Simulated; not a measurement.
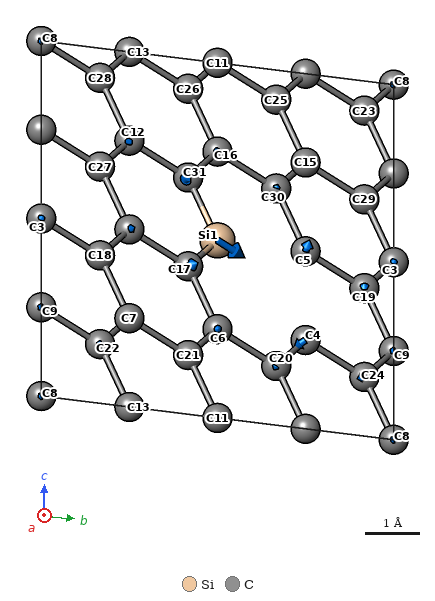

This is a relaxation of a defect cell of composition SiC30. The starting structure is drawn; blue arrows show the displacements, at their true length.

Style: ball-and-stick. Shown: the cell of the calculation (origin shifted), along the a axis.

Case: Si on a C site beside a C vacancy, charge +0, atoms relaxed.

Computed with DFT PBE+D3(BJ), scalar-relativistic, plane waves, PAW. Set-up: plane-wave cutoff 420 eV; k-point mesh 2 × 2 × 2; occupations gaussian; smearing width 0.02 eV; mesh shifted by (0.5, 0.5, 0.5); no spin polarisation; atoms relaxed in a fixed cell; force threshold 0.02 eV/Å; at most 60 steps.

Describe the change and its energy.

The atom that moves furthest is the Si atom (0.69 Å along [−1 2 −1]). By element the largest moves are Si 0.69 Å, C 0.28 Å. The lattice vectors keep their values. Near-neighbour distances that change, for instance: C–Si 2.465 → 3.047 Å, C–Si 2.465 → 1.904 Å, C–Si 1.423 → 1.904 Å, C–C 1.423 → 1.388 Å. New near contacts form: C–Si (2.46 → 1.90 Å). Bond angles that change, for instance: C–Si–C 120.0° → 89.1°, Si–C–C 120.0° → 105.4°, Si–C–C 120.0° → 105.5°. The energy falls by 8.588 eV per cell of the calculation in 10 geometry steps. Largest force component: 20 eV/Å at the start, 0.0081 eV/Å at the end. The run took 30 s on 4 threads of AMD EPYC 9R14 (Zen 4) (shared host), peak memory 0.83 GiB.

Limits of the set-up: the periodic images lie only 6.6 Å apart, so the values are limited by the cell's size.
